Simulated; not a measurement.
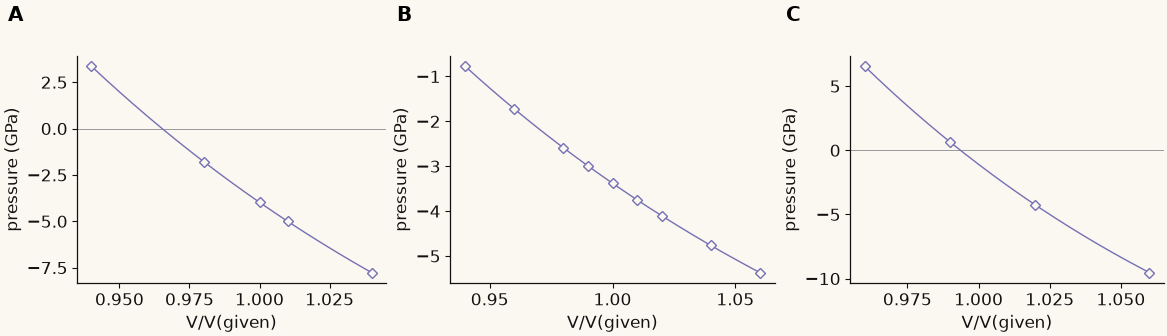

Each panel shows the pressure against V/V(given) for one of these solids: InRh, Pm-3m (No. 221), 16.3 Å³/atom; Lu, P6_3/mmc (No. 194), 29.7 Å³/atom; TiAl, P4/mmm (No. 123), 16.3 Å³/atom.

Calculation: periodic Kohn-Sham DFT of a crystal at fixed atoms, scaled to the stated factor times the given cell; pressure positive in compression. Level: PBEsol.

Which panel belongs to which solid?

Answer. A is TiAl (pressure from −7.8 GPa to 3.4 GPa); B is Lu (pressure from −5.369 GPa to −0.773 GPa); C is InRh (pressure from −9.5 GPa to 6.5 GPa).

For InRh, limits of the calculation: PAW files made with PBE.

For Lu, limits of the calculation: field gradient without spin-orbit coupling on heavy atoms; no gap: field gradients move with the k mesh; no spin-orbit coupling on heavy atoms; the volumes run don't bracket the minimum of the energy, so any equilibrium value is extrapolated; the atomic fractions, and in a volume scan the shape, are frozen while scaling, which makes layered, chain and framework solids too stiff.

For TiAl, limits of the calculation: no gap: field gradients move with the k mesh; the atomic fractions, and in a volume scan the shape, are frozen while scaling, which makes layered, chain and framework solids too stiff.

Time and hardware: 18 timed runs behind this (inputs of 2 atoms) needed 4 to 55 s of wall time each (median 25 s), on one thread of Arm Neoverse N1 or Arm Neoverse V1. Launch command: `dft run input.yaml --threads 1 --pin off --max-ram 3072MiB --backend cpu --events-out ev --progress --plain --runs-dir out`. The hosts were shared, and the program was a development build.
